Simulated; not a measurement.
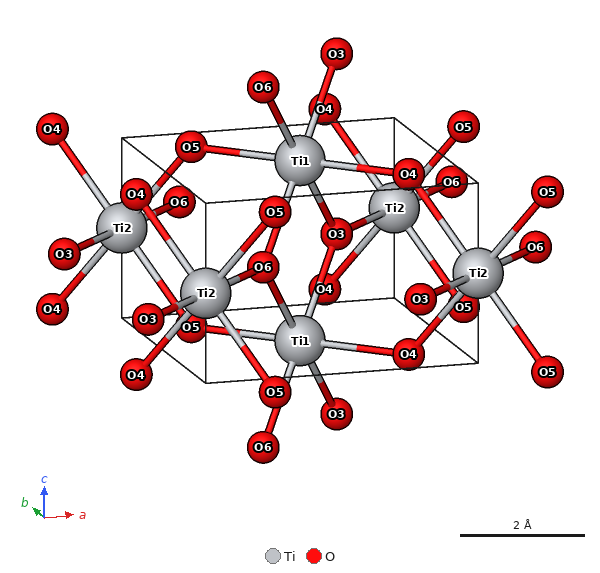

This is solid TiO2 (set up in P4_2/mnm). A ball-and-stick model of the cell of the calculation, seen slightly off an axis.

Method: DFT r2SCAN+U, scalar-relativistic, plane waves, PAW. (plane-wave cutoff 500 eV; k-point mesh 6 × 6 × 8; occupations gaussian; smearing width 0.02 eV; U Ti 4.0 eV; no spin polarisation)

Now this is done to it. Biaxial strain in the a–b plane, −4.5 %, is applied. The c axis and the atoms are relaxed.

### Predict the response.

It costs 56.6 meV per atom. The pressure goes from 0.0 to 13.4 GPa. The principal stresses (compression positive) are 0.0 GPa along c and 20.1 GPa across it. The gap on the k-mesh goes from 2.70 to 2.93 eV. Cell: a = b 4.597 → 4.390 Å (−4.5 %), c 2.993 → 3.097 Å (+3.5 %). Volume −5.6 %. No atom moves by more than 0.005 Å relative to the cell. Among the bonded contacts that change: O–Ti 1.984 → 1.897 Å. The space group stays P4_2/mnm (No. 136).

The changed structure in the same view:

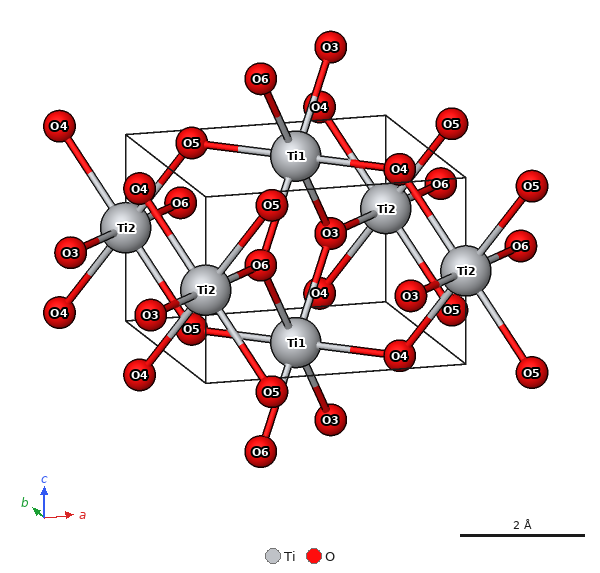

Wall time of the runs with 6 atoms in the input, where recorded: r2SCAN+U single point, 20 s; r2SCAN+U cell relaxation, 1.8 min. They ran on one thread of Arm Neoverse V1. Each time covers all that its run computed. The hosts were shared with other jobs. The program was a development build.
